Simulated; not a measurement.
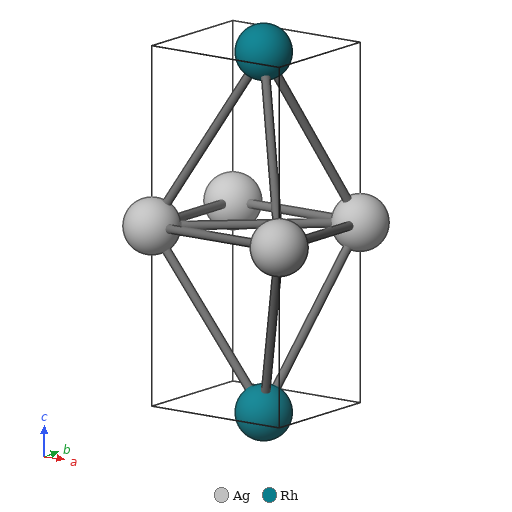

System: AgRh, space group P-6m2 (No. 187). The picture shows the cell.

The given structure:
```xyz
2
Lattice="2.7776 0.0000 0.0000 -1.3888 2.4055 0.0000 0.0000 0.0000 4.8086" Properties=species:S:1:pos:R:3 pbc="T T T"
Ag    0.0000    0.0000    2.4043
Rh    1.3888    0.8018    0.0000
```

One of the inputs:
```
crystal:
  lattice:
    - [2.7775881998, 0.0, 0.0]
    - [-1.3887940999, 2.4054619423, 0.0]
    - [0.0, 0.0, 4.808602]
  atoms:
    - { symbol: Ag, position: [0.0, 0.0, 0.5] }
    - { symbol: Rh, position: [0.6666666667, 0.3333333333, 0.0], spin: 1.0 }
basis:
  ecutwfc: 420
kpoints:
  mp_grid: { grid: [18, 18, 10] }
hamiltonian:
  xc: pbe
scf:
  occupations: { method: gaussian, width: 0.1 }
  lower_state_search: "off"
output:
  forces: true
  stress: true
  eigenvalues: true
  populations: true
  write_density: true
  write_potential: true
  elf: true
  volumetric_format: npy
magnetization:
  spin_polarized: true
relax:
  adjacent_minimum: "off"
  f_tol: 0.01
  max_steps: 60
  cell: { stress_tol: 0.05 }
```

Launched with:
```bash
dft run input.yaml --threads 1 --pin off --max-ram 2560MiB --backend cpu --events-out ev --progress --plain --runs-dir out
```

Method: several magnetic starts of one crystal ranked with cell and atoms relaxed in each order, signs over the magnetic atoms (u up, d down), a propagation vector with a half doubling the cell with reversed moments; plane-wave DFT of a periodic cell. Level: PBE.

cell charge 0 e; exact exchange fraction 0; potentials PAW default; wave cutoff 420 eV; k mesh 18x18x10; k shift none; occupation rule Gaussian; occupation width 0.1 eV.

The k mesh is that of the cell as given; doubled cells use half as many points along the doubled vectors; key: 1 = non-magnetic; 2 = ferromagnetic; 3 = antiferromagnetic doubled q=(0 0 1/2).

What does the calculation give for the energy above the lowest of each magnetic start?

Among these starts the lowest is no. 2; the next, no. 3, is 2.812 meV/atom higher.

```tsv
magnetic start	energy above the lowest (meV/atom)	largest site moment (μB)	final order
no. 1	3.615	0.000	non-magnetic
no. 2	0.000	0.452	ferromagnetic
no. 3	2.812	0.234	antiferromagnetic
```

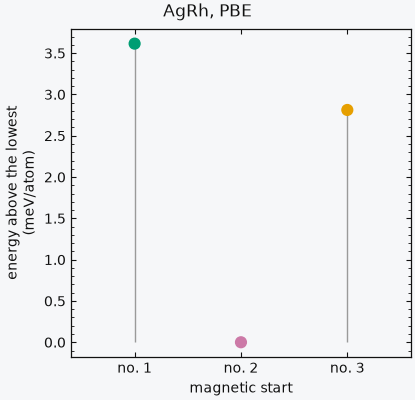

Cost: 3 timed runs behind this (PBE cell relaxation; inputs of 2 to 4 atoms) took 71 s to 3.4 min of wall time each, on one thread of Arm Neoverse V2. The hosts were shared, and the program was a development build.
